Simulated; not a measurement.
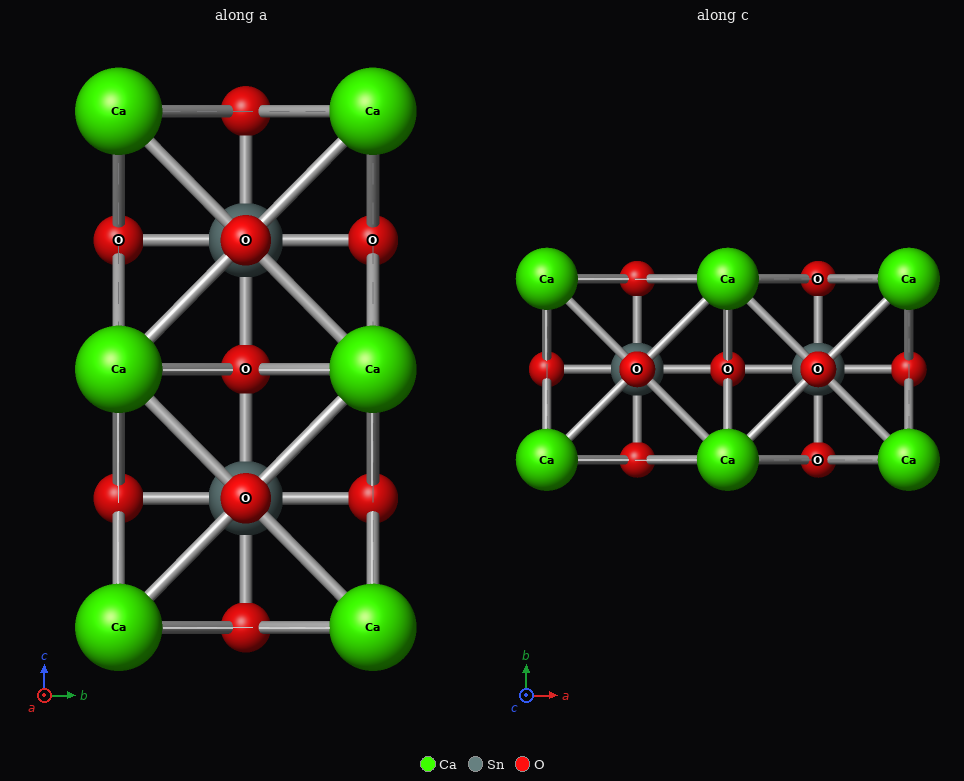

Structure drawing (ball-and-stick), viewed along the a axis and along the c axis. 2×1×2 cells are drawn; the solid outline is the simulation cell.

The program read this input:
```yaml
crystal:
  lattice:
    - [3.945, 0.0, 0.0]
    - [0.0, 3.945, 0.0]
    - [0.0, 0.0, 4.004175]
  atoms:
    - { symbol: Ca, position: [0.0, 0.0, 0.0] }
    - { symbol: Sn, position: [0.5, 0.5, 0.5] }
    - { symbol: O, position: [0.5, 0.5, 0.0] }
    - { symbol: O, position: [0.0, 0.5, 0.5] }
    - { symbol: O, position: [0.5, 0.0, 0.5] }
basis:
  ecutwfc: 420
kpoints:
  mp_grid: { grid: [6, 6, 6] }
hamiltonian:
  xc: pbe
scf:
  occupations: { method: gaussian, width: 0.05 }
output:
  forces: true
  stress: true
  eigenvalues: true
```

Method used: DFT PBE, scalar-relativistic, plane waves, PAW. It ran with a plane-wave cutoff of 420 eV, a 6×6×6 mesh of k-points, Gaussian smearing of 0.05 eV, no spin polarisation.

What is the band gap, if any?

Answer. A semiconductor at this level, with a gap of 2.37 eV on the k-mesh (the true edges may lie between mesh points, so the gap can be somewhat smaller).

What is the pressure at this volume?

Answer. The computed pressure is 13.0 GPa (compressed: it would expand). The stress isn't hydrostatic: its largest component is 14.4 GPa in size.

The structure was taken from a structure as deposited in the Crystallography Open Database. The cell was then strained or its atoms displaced on purpose. It went into a calculation with the program.

At this level of theory the cell isn't at rest (compressed, at 13 GPa), so its distances can differ from those at equilibrium, the more so the softer the solid.

Run time: the PBE single point behind this (5 atoms in its input) took 3.5 s (wall time) on one thread (processor not recorded). The program was a development build.
